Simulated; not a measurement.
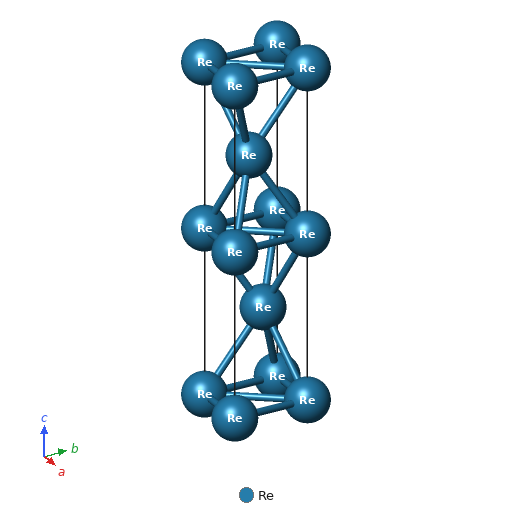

System: Re, space group P6_3/mmc (No. 194). The picture shows the conventional cell.

The given structure:
```xyz
4
Lattice="2.7664 0.0000 0.0000 -1.3832 2.3958 0.0000 0.0000 0.0000 8.9388" Properties=species:S:1:pos:R:3 pbc="T T T"
Re    0.0000    0.0000    0.0000
Re    0.0000    1.5972    2.2347
Re    0.0000    0.0000    4.4694
Re    1.3832    0.7986    6.7041
```

Calculation: volume and cell lengths of one structure relaxed by several density functionals; plane waves with PAW datasets, Γ-centred k mesh. All runs: no spin polarisation.

occupations Gaussian; smearing width 0.1 eV.

The space group named is that of the starting cell.

Describe the result: the volume by functional. The cases: PBEsol; PBE; PBE+D3(BJ).

PBEsol gives 14.545 Å³/atom, PBE+D3(BJ) 14.654 Å³/atom and PBE 14.941 Å³/atom.

| functional | volume (Å³/atom) |
| --- | --- |
| PBEsol | 14.545 |
| PBE | 14.941 |
| PBE+D3(BJ) | 14.654 |

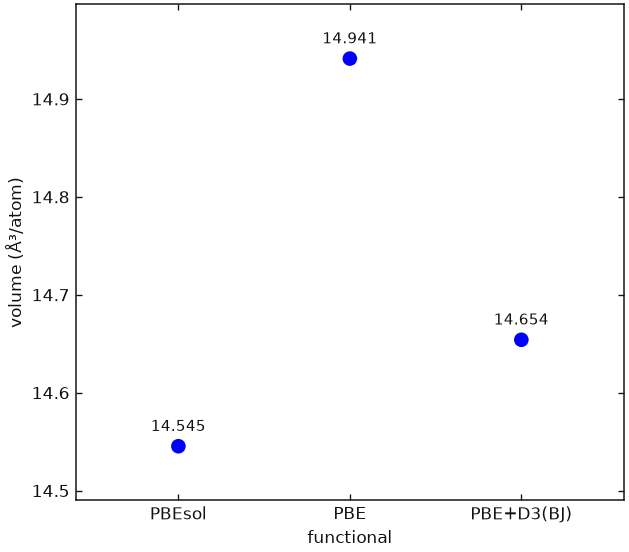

Timing: 3 of the runs behind this (inputs of 4 atoms) took 87 s to 1.7 min of wall time each, on one thread of AMD EPYC 7R43 (Zen 3) or Arm Neoverse V1. The hosts were shared, and the program was a development build.
